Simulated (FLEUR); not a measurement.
## A series of single points on ZrB$_{2}$

System: ZrB$_{2}$ (P6/mmm, 3 atoms in the cell).
Method: Kohn-Sham DFT of a periodic cell, RPBE, all-electron, no spin polarisation (FLEUR MaX-R8.1 (later development tree)).

The 5 runs differ only in the geometry, by an even scaling of the cell at fixed fractional positions. The structure derives from an entry of the Crystallography Open Database.

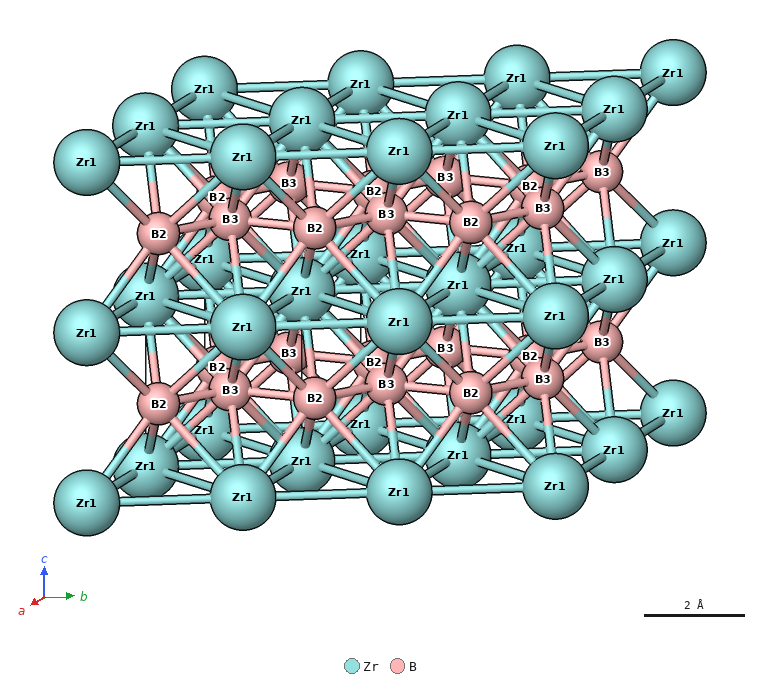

Figure 1. The structure of run 3 (ball-and-stick view of the cell of the calculation, repeated 2 × 3 × 2, seen slightly off an axis; atoms are numbered from 1 in the order of the input).

## Input of run 3
```
<?xml version="1.0" encoding="UTF-8" standalone="no"?>
<fleurInput fleurInputVersion="0.39">
   <comment>
      ZrB2                                                                                                
   </comment>
   <calculationSetup>
      <cutoffs Kmax="4.65" Gmax="14.4" GmaxXC="14.4" numbands="0"/>
      <scfLoop itmax="60" minDistance="0.00001" maxIterBroyd="15" imix="Anderson" alpha="0.05" precondParam="0.0" spinf="2.0" sdNocoIR="T"/>
      <coreElectrons ctail="T" frcor="F" kcrel="0" coretail_lmax="0"/>
      <xcFunctional name="Rpbe" relativisticCorrections="F"/>
      <magnetism jspins="1"/>
      <soc l_soc="F" theta="0.0" phi="0.0" spav="F"/>
      <expertModes spex="0" secvar="F"/>
      <geometryOptimization l_f="F" forcealpha="1.0" forcemix="BFGS" epsdisp="0.00001" epsforce="0.00001"/>
      <ldaU l_linMix="F" mixParam="0.05" spinf="1.0"/>
   </calculationSetup>
   <cell>
      <bzIntegration valenceElectrons="18.0" mode="hist" fermiSmearingEnergy="0.00183747">
         <kPointListSelection listName="default-1"/>
         <!-- k-points included here -->
         <xi:include xmlns:xi="http://www.w3.org/2001/XInclude" href="kpts.xml"> </xi:include>
      </bzIntegration>
      <!-- symmetry operations included here -->
      <xi:include xmlns:xi="http://www.w3.org/2001/XInclude" href="sym.xml"> </xi:include>
      <bulkLattice scale="1.0000000000">
         <bravaisMatrix>
            <row-1>    5.9904318149819993     0.0000000000000000     0.0000000000000000</row-1>
            <row-2>   -2.9952159074909996     5.1878661314192263     0.0000000000000000</row-2>
            <row-3>    0.0000000000000000     0.0000000000000000     6.6764023982117990</row-3>
         </bravaisMatrix>
      </bulkLattice>
   </cell>
   <atomSpecies>
      <species name="Zirconium (Zr)" element="Zr" atomicNumber="40">
         <mtSphere radius="2.66" gridPoints="879" logIncrement="0.015"/>
         <atomicCutoffs lmax="11" lnonsphr="8"/>
         <electronConfig flipSpins="F">
            <coreConfig>(1s1/2) (2s1/2) (2p1/2) (2p3/2) (3s1/2) (3p1/2) (3p3/2) (3d3/2) (3d5/2)</coreConfig>
            <valenceConfig>(4s1/2) (4p1/2) (4p3/2) (5s1/2) (4d3/2) (4d5/2)</valenceConfig>
            <stateOccupation state="(4d3/2)" spinUp="0.400000" spinDown="0.400000"/>
            <stateOccupation state="(4d5/2)" spinUp="0.600000" spinDown="0.600000"/>
         </electronConfig>
         <energyParameters s="5" p="5" d="4" f="4"/>
         <lo type="SCLO" l="0" n="4" eDeriv="0"/>
         <lo type="SCLO" l="1" n="4" eDeriv="0"/>
         <lo type="SCLO" l="1" n="4" eDeriv="1"/>
         <lo type="SCLO" l="2" n="4" eDeriv="2"/>
         <lo type="SCLO" l="3" n="4" eDeriv="2"/>
      </species>
      <species name="Boron (B)" element="B" atomicNumber="5">
         <mtSphere radius="1.55" gridPoints="529" logIncrement="0.019"/>
         <atomicCutoffs lmax="8" lnonsphr="6"/>
         <electronConfig flipSpins="F">
            <coreConfig>(1s1/2)</coreConfig>
            <valenceConfig>(2s1/2) (2p1/2) (2p3/2)</valenceConfig>
            <stateOccupation state="(2p1/2)" spinUp="0.166667" spinDown="0.166667"/>
            <stateOccupation state="(2p3/2)" spinUp="0.333333" spinDown="0.333333"/>
         </electronConfig>
         <energyParameters s="2" p="2" d="3" f="4"/>
         <lo type="SCLO" l="0" n="2" eDeriv="2"/>
         <lo type="SCLO" l="1" n="2" eDeriv="2"/>
         <lo type="SCLO" l="2" n="3" eDeriv="2"/>
      </species>
   </atomSpecies>
   <atomGroups>
      <atomGroup species="Zirconium (Zr)">
         <relPos label="                   1">.0000000000 .0000000000 .0000000000</relPos>
         <force calculate="T" relaxXYZ="TTT"/>
      </atomGroup>
      <atomGroup species="Boron (B)">
         <relPos label="                   2">-1.000/3.000 1.000/3.000 1.000/2.000</relPos>
         <relPos label="                   3">1.000/3.000 -1.000/3.000 1.000/2.000</relPos>
         <force calculate="T" relaxXYZ="TTT"/>
      </atomGroup>
   </atomGroups>
   <output dos="F" band="F" slice="F">
      <checks vchk="F" cdinf="F"/>
      <bandDOS minEnergy="-.5*Htr" maxEnergy="0.5*Htr" sigma="0.015" storeEVData="T"/>
      <vacuumDOS vacdos="F" integ="F" star="F" nstars="0" locx1="0.0" locy1="0.0" locx2="0.0" locy2="0.0" nstm="0" tworkf="0.0"/>
      <unfoldingBand unfoldBand="F" supercellX="1" supercellY="1" supercellZ="1"/>
      <plotting iplot="0" polar="F">
         <plot TwoD="T" vec1="  1.0  0.0  0.0" vec2="  0.0  1.0  0.0" vec3="  0.0  0.0  1.0" zero="  0.0  0.0  0.0" file="plot"/>
      </plotting>
      <chargeDensitySlicing numkpt="0" minEigenval="0.0" maxEigenval="0.0" nnne="0" pallst="F"/>
      <specialOutput eonly="F"/>
      <moessbauerParams electricFieldGradient="T" isomerShift="T" coreHyperfine="T" valenceHyperfine="T"/>
      <magneticCircularDichroism mcd="F" energyLo="-10.0" energyUp="0.0"/>
   </output>
  <!-- We include the file relax.xml here to enable relaxations (see documentation) -->
  <xi:include xmlns:xi="http://www.w3.org/2001/XInclude" href="relax.xml"> <xi:fallback/> </xi:include>
</fleurInput>
```

Command:
```bash
inpgen -f crystal.txt -profile fastHighL; fleur_MPI
```

Run 2 has the same physical settings and fractional positions; its lattice vectors (Å) are:
```
   3.127157    0.000000    0.000000
  -1.563578    2.708197    0.000000
   0.000000    0.000000    3.485251
```

## Results, with one run withheld

| run | volume per atom (Å³) | free energy per atom, from the lowest run given (meV) |
| --- | --- | --- |
| 1 | 9.634 | 48.43 |
| 2 | 9.839 | ? |
| 3 | 10.249 | 0.00 |
| 4 | 10.659 | 0.57 |
| 5 | 10.864 | 8.93 |

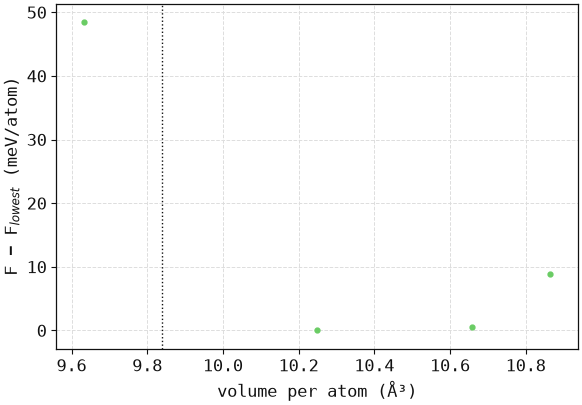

Figure 2. Free energy per atom of the runs given; the dotted line marks run 2.

What should run 2 give?

A quadratic polynomial in V^(−2/3) (the Birch–Murnaghan form), fitted to the 4 runs given, misses them by under 0.01 meV per atom. With x = V^(−2/3) − 0.21078 Å⁻², it reads F = −1.8 + 1105.6 x + 3.8415e+05 x² (meV per atom). At run 2 it gives 24.81 meV per atom, and the run itself gives 24.83. The fit has its minimum at 10.440 Å³ per atom, where V d²F/dV² gives 230 GPa. Cell shape and fractional positions are held, so this is the stiffness under even scaling; the relaxed bulk modulus wasn't computed.

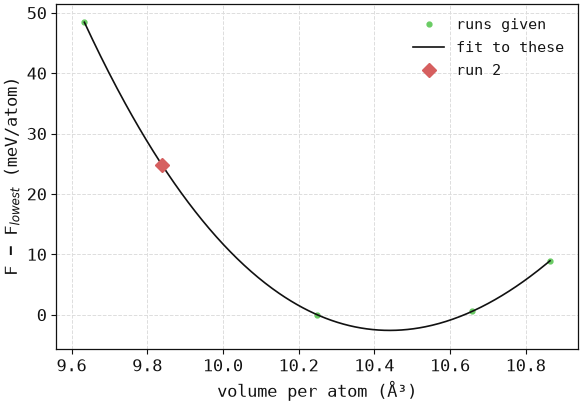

Figure 3. The fit and the withheld run.

## End of the output (run 2)
```
[...]

 Iteration:     8   Distance:       0.01966781 me/bohr^3
Nuclear radius smaller than smallest radial mesh point for atom type 2 -- skipping its core isomer shift
Nuclear radius smaller than smallest radial mesh point for atom type 2 -- skipping its isomer shift

 Iteration:     9   Distance:       0.01824885 me/bohr^3
Nuclear radius smaller than smallest radial mesh point for atom type 2 -- skipping its core isomer shift
Nuclear radius smaller than smallest radial mesh point for atom type 2 -- skipping its isomer shift

 Iteration:    10   Distance:       0.00230366 me/bohr^3
Nuclear radius smaller than smallest radial mesh point for atom type 2 -- skipping its core isomer shift
Nuclear radius smaller than smallest radial mesh point for atom type 2 -- skipping its isomer shift

 Iteration:    11   Distance:       0.00098362 me/bohr^3
Nuclear radius smaller than smallest radial mesh point for atom type 2 -- skipping its core isomer shift
Nuclear radius smaller than smallest radial mesh point for atom type 2 -- skipping its isomer shift

 Iteration:    12   Distance:       0.00045044 me/bohr^3
Nuclear radius smaller than smallest radial mesh point for atom type 2 -- skipping its core isomer shift
Nuclear radius smaller than smallest radial mesh point for atom type 2 -- skipping its isomer shift

 Iteration:    13   Distance:       0.00003793 me/bohr^3
Nuclear radius smaller than smallest radial mesh point for atom type 2 -- skipping its core isomer shift
Nuclear radius smaller than smallest radial mesh point for atom type 2 -- skipping its isomer shift

 Iteration:    14   Distance:       0.00003329 me/bohr^3
Nuclear radius smaller than smallest radial mesh point for atom type 2 -- skipping its core isomer shift
Nuclear radius smaller than smallest radial mesh point for atom type 2 -- skipping its isomer shift

 Iteration:    15   Distance:       0.00000129 me/bohr^3

 ********************************************************************
 Run finished successfully
 Stop message:
   all done
 ********************************************************************
```

Time and hardware: 5 timed runs behind this (RPBE equation of state; inputs of 3 atoms) took 47 to 63 s of wall time each (median 51 s), on one thread of Arm Neoverse V2. The hosts were shared with other jobs.
